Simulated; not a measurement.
# Energy of Ta4N5 along a strain of the cell

System: Ta4N5 (I4/m, 9 atoms in the cell).
Method: DFT PBEsol, scalar-relativistic, plane waves, PAW, no spin polarisation.

The 9 runs differ only in the geometry, by a strain of the cell at fixed fractional positions. Against run 5, the strain is εzz = η. The structure derives from a Materials Project entry.

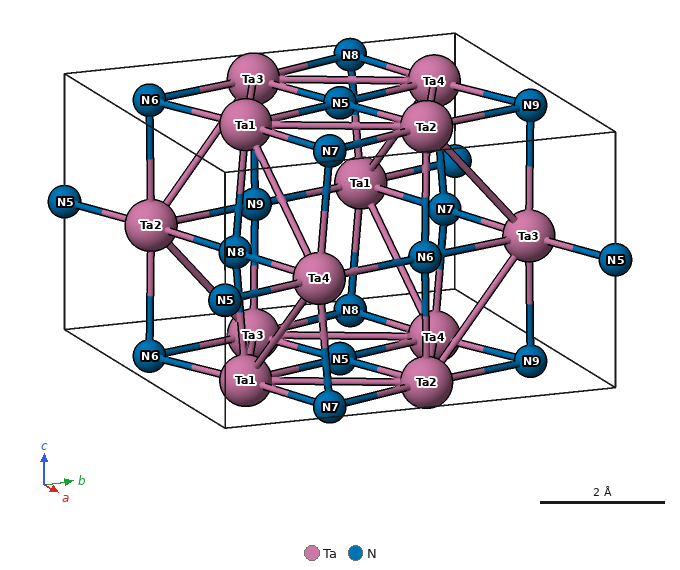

Figure 1. The structure of run 5 (ball-and-stick view of the cell 2 times as large as that of the calculation, set on its symmetry axes, seen slightly off an axis; atoms are numbered from 1 in the order of the input). An atom can appear more than once, as a periodic image.

**Input of run 5**
```yaml
crystal:
  lattice:
    - [-3.4127997732, 3.4127997732, 2.1375232017]
    - [3.4127997732, -3.4127997732, 2.1375232017]
    - [3.4127997732, 3.4127997732, -2.1375232017]
  atoms:
    - { symbol: Ta, position: [0.7843847855, 0.6048724996, 0.3892572851] }
    - { symbol: Ta, position: [0.3951275004, 0.7843847855, 0.1795122859] }
    - { symbol: Ta, position: [0.6048724996, 0.2156152145, 0.8204877141] }
    - { symbol: Ta, position: [0.2156152145, 0.3951275004, 0.6107427149] }
    - { symbol: "N", position: [0.5, 0.5, 0.0] }
    - { symbol: "N", position: [0.9081725663, 0.3059167656, 0.2140893319] }
    - { symbol: "N", position: [0.6940832344, 0.9081725663, 0.6022558007] }
    - { symbol: "N", position: [0.3059167656, 0.0918274337, 0.3977441993] }
    - { symbol: "N", position: [0.0918274337, 0.6940832344, 0.7859106681] }
basis:
  ecutwfc: 420
kpoints:
  mp_grid: { grid: [12, 12, 12] }
hamiltonian:
  xc: pbesol
scf:
  occupations: { method: gaussian, width: 0.15 }
output:
  forces: true
  stress: true
  eigenvalues: true
```

Command:
```bash
dft run input.yaml --threads 2 --pin off --max-ram 5120MiB --backend cpu --events-out ev --progress --plain --runs-dir out
```

Lattice vectors (Å) and fractional positions of run 5:
```
  -3.412800    3.412800    2.137523
   3.412800   -3.412800    2.137523
   3.412800    3.412800   -2.137523
Ta  0.784385  0.604872  0.389257
Ta  0.395128  0.784385  0.179512
Ta  0.604872  0.215615  0.820488
Ta  0.215615  0.395128  0.610743
N   0.500000  0.500000  0.000000
N   0.908173  0.305917  0.214089
N   0.694083  0.908173  0.602256
N   0.305917  0.091827  0.397744
N   0.091827  0.694083  0.785911
```

Run 3 differs from it as follows:
```diff
-    - [-3.4127997732, 3.4127997732, 2.1375232017]
-    - [3.4127997732, -3.4127997732, 2.1375232017]
-    - [3.4127997732, 3.4127997732, -2.1375232017]
+    - [-3.4127997732, 3.4127997732, 2.1056198703]
+    - [3.4127997732, -3.4127997732, 2.1056198703]
+    - [3.4127997732, 3.4127997732, -2.1056198703]
```

**Results, with one run withheld**

```csv
run,strain parameter η (%),"free energy per atom, from the lowest run given (meV)",pressure (GPa)
1,−2.4876,12.05,7.58
2,−1.9900,6.52,5.54
3,−1.4925,?,?
4,−0.9950,0.31,1.75
5,0.0000,0.00,−1.69
6,0.4975,1.87,−3.28
7,0.9950,4.98,−4.80
8,1.2438,6.97,−5.53
9,1.4925,9.25,−6.24
```

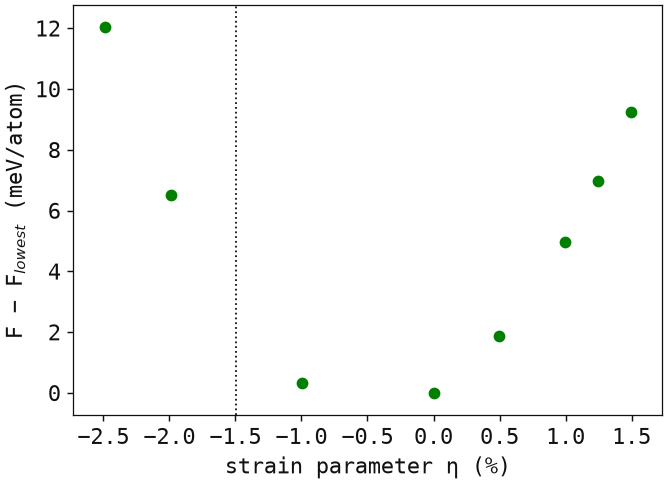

Figure 2. Free energy per atom of the runs given; the dotted line marks run 3.

Fit the runs given and predict run 3.

A cubic polynomial in the coordinate, fitted to the 8 runs given, misses them by under 0.01 meV per atom. With x = η + 0.1555, it reads F = −0.31445 + 1.6163 x + 2.7166 x² − 0.107 x³ (meV per atom). At run 3 it gives 2.64 meV per atom, and the run itself gives 2.63. The fit has its minimum at η = −0.4479 %.

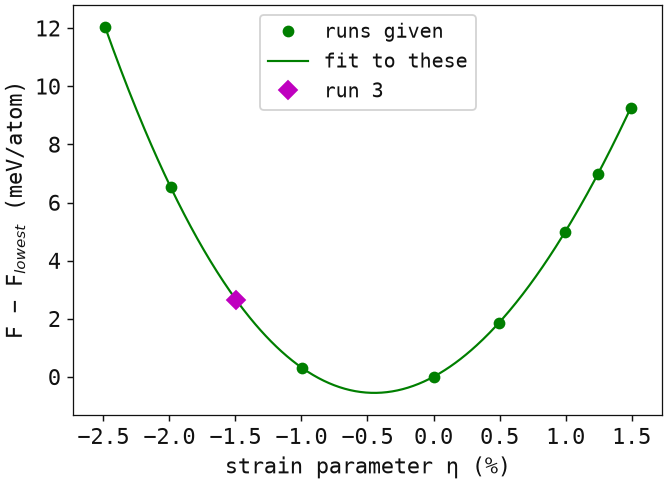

Figure 3. The fit and the withheld run.

**Output, shortened to warnings, some set-up lines, iterations and results (run 3)**
```
Basis set: ecut = 420 eV, 1915 PW (Γ), exchange–correlation on 72×72×72 points (8 copies of the dense FFT grid, shifted against one another)
Symmetry: 8 space group operations
k-points: 242 of 1728
Initial density: superposition of atomic densities (neutral atoms: chi_scale 0, normalization atom), corrected by the library's trained network
[...]
SCF iter   1: F=—  HF=-41129.744593 eV  |F-HF|=—  |Δ(HF+E_count)|=         —  Δρ=1.60e-2  dr2=2.49e-1  ethr=1.77e-3  ⟨swp⟩=6.4  Hψ=46810  notcnv=0
SCF iter   2: F=—  HF=-41129.845412 eV  |F-HF|=—  |Δ(HF+E_count)|=   1.01e-1  Δρ=2.43e-2  dr2=6.83e-1  ethr=3.23e-4  ⟨swp⟩=2.7  Hψ=21133  notcnv=0  defer=659  recentre
SCF iter   3: F=—  HF=-41129.691990 eV  |F-HF|=—  |Δ(HF+E_count)|=   1.53e-1  Δρ=3.78e-3  dr2=1.50e-2  ethr=3.23e-4  ⟨swp⟩=2.3  Hψ=18118  notcnv=0  defer=659
SCF iter   4: F=—  HF=-41129.689487 eV  |F-HF|=—  |Δ(HF+E_count)|=   2.50e-3  Δρ=7.60e-4  dr2=2.97e-4  ethr=1.94e-5  ⟨swp⟩=2.0  Hψ=17896  notcnv=0  defer=61
SCF iter   5: F=—  HF=-41129.689552 eV  |F-HF|=—  |Δ(HF+E_count)|=   6.44e-5  Δρ=1.17e-4  dr2=8.92e-6  ethr=3.86e-7  ⟨swp⟩=2.0  Hψ=16361  notcnv=0  defer=61
SCF iter   6: F=—  HF=-41129.689555 eV  |F-HF|=—  |Δ(HF+E_count)|=   3.35e-6  Δρ=2.65e-5  dr2=7.96e-7  ethr=1.16e-8  ⟨swp⟩=2.9  Hψ=24187  notcnv=0  defer=53
SCF iter   7: F=-41129.689555 eV  HF=-41129.689555 eV  |F-HF|=2.57e-8  |Δ(HF+E_count)|=   1.50e-7  Δρ=7.55e-6  dr2=4.47e-8  ethr=1.30e-10  ⟨swp⟩=12.1  Hψ=56573  notcnv=0
SCF 1 converged in 7 iterations: F = -41129.689555 eV  dr2 = 4.47e-8
SCF converged after 7 iterations
Free energy (F): -41129.689555 eV
Harris-Foulkes:  -41129.689555 eV  (|F-HF|=2.57e-8)
Internal energy: -41129.673747 eV  (E = F + TS)
E sigma→0 (E₀):  -41129.681651 eV
Entropy (-TS):   -0.015808 eV (-1.756 meV/atom)
Fermi energy:    18.506235 eV
--- Per-component energies (eV) ---
  E_band       = -323.959359
  E_kinetic    = 2129.659149
  E_local      = -3174.560374  (includes V_loc(G=0)·N_el)
  E_nonlocal   = 298.103491
  E_hartree    = 1092.724710
  E_xc         = -1171.287505
  E_vxc        = -1202.797049  (∫ρ·V_xc dr)
  E_paw        = -33704.768144  (= ΣΔE_a)
  E_vpaw       = -559.819546  (= ΣTr[D̂ρ^β])
  E_aug_tail   = 0.001114  (compensation charges beyond the density's cutoff)
  E_ewald      = -6600.541268
  E_core_change = 0.995080  (= ΣΔE_core)
  E_smearing   = -0.015808  (= −TS)
  E_closure    = -0.000000  (closes the sum)
  Σ components = -41129.689555   (vs F -41129.689555, Δ=0.00e0)
--- Forces (eV/Å), atoms counted from 1 ---
  atom   1  Ta    -0.04304030    -0.07562821    -0.00000000
  atom   2  Ta    -0.07562821     0.04304030     0.00000000
  atom   3  Ta     0.07562821    -0.04304030     0.00000000
  atom   4  Ta     0.04304030     0.07562821     0.00000000
  atom   5  N      0.00000000     0.00000000    -0.00000000
  atom   6  N      0.02828215     0.02017127     0.00000000
  atom   7  N      0.02017127    -0.02828215     0.00000000
  atom   8  N     -0.02017127     0.02828215     0.00000000
  atom   9  N     -0.02828215    -0.02017127     0.00000000
  max |Σ_I F_I| component: 1.04e-17 eV/Å
--- Stress (GPa, compression-positive) ---
        0.899438       0.000000       0.000000
       -0.000000       0.899438       0.000000
        0.000000       0.000000       8.995425
  P = ⅓ Tr σ = 3.5981 GPa (35.981 kbar)
```

Notes: Spin–orbit coupling is left out, which matters for Ta. The cell holds an odd number of electrons but the run has no spin polarisation.

Timing: 9 timed runs behind this (PBEsol single point; inputs of 9 atoms) took 26 to 28 s of wall time each (median 28 s), on 2 threads of Arm Neoverse V2. The hosts were shared with other jobs. The program was a development build.
